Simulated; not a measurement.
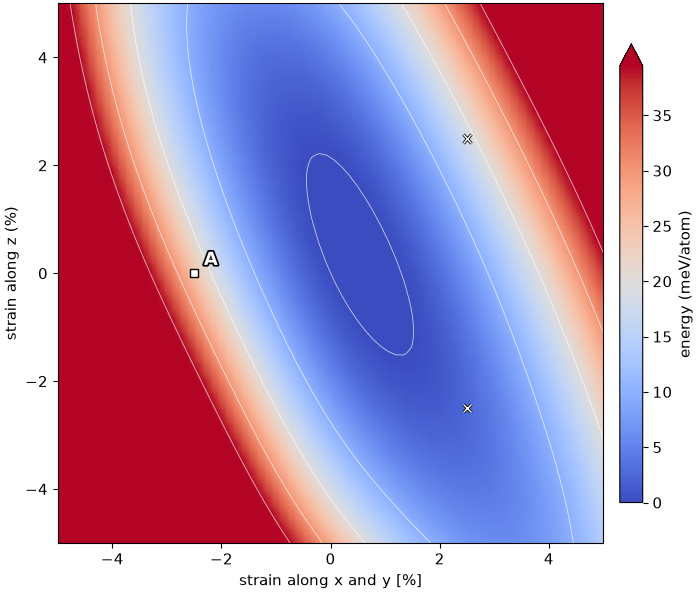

Ag (Fm-3m, No. 225; 1 atom in the cell). The cell is strained homogeneously, by one strain along x and y and another along z, with fractional coordinates fixed (x, y and z along the cube axes). First axis: strain along x and y. Second axis: strain along z. The grid has 5 × 5 points. At 2 points there is no value. Points are written as (first, second). Energies: meV/atom, counted from the lowest grid point. The reference cell is the one listed in the database, not relaxed at this level. The calculation used an electronic-structure code, DFT r2SCAN, scalar-relativistic, plane waves, PAW. Settings: cutoff 500 eV, k-mesh 20×20×20, gaussian smearing 0.15 eV, no spin polarisation.

In the figure: a smooth colour map with a few white contour lines, crosses at grid points without a value, one colour for all values above the top of the scale, the point A. Between grid points the surface is interpolated.

> Which way does the force act at A, and how strong is it?

A, at (−2.5 %, 0.0 %), is not a stationary point. The computed force is 17 meV/atom for each 1 % towards larger values of strain along x and y and 7.2 meV/atom for each 1 % towards larger values of strain along z.
